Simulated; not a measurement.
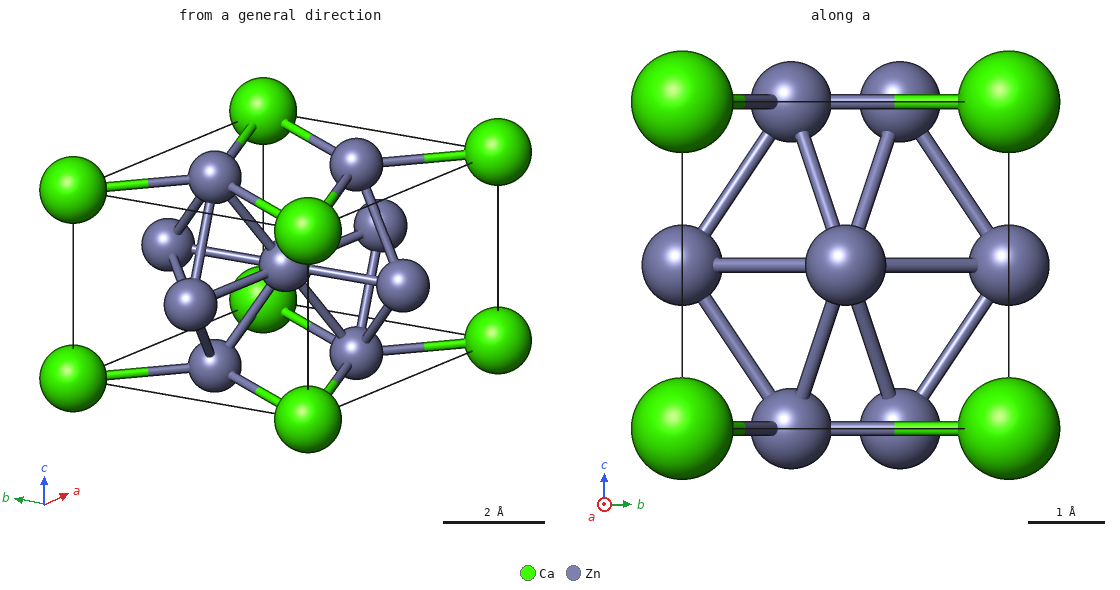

View from a general direction and along the a axis, drawn as a ball-and-stick model. Lines trace the edges of the conventional unit cell.

### Work out the formula from the picture.

CaZn$_{5}$. The cell holds 1 Ca, 5 Zn, counting shared atoms by their share.

### Which of the Bravais lattices applies?

Primitive hexagonal.

### What is the Hermann-Mauguin symbol of the space group?

P6/mmm (No. 191), with Ca on 1a, Zn on 3g and Zn on 2c.

### To which structure type does it belong?

CaCu₅ type.

Origin of the cell: a structure listed in the Materials Project. The cell was then strained or its atoms displaced on purpose. It went into a calculation with the program.

At this level of theory the cell isn't at rest (compressed, at 7 GPa), so its distances can differ from those at equilibrium, the more so the softer the solid.

Cost: the PBEsol single point behind this (6 atoms in its input) took 37 s on one thread (processor not recorded). The program was a development build.
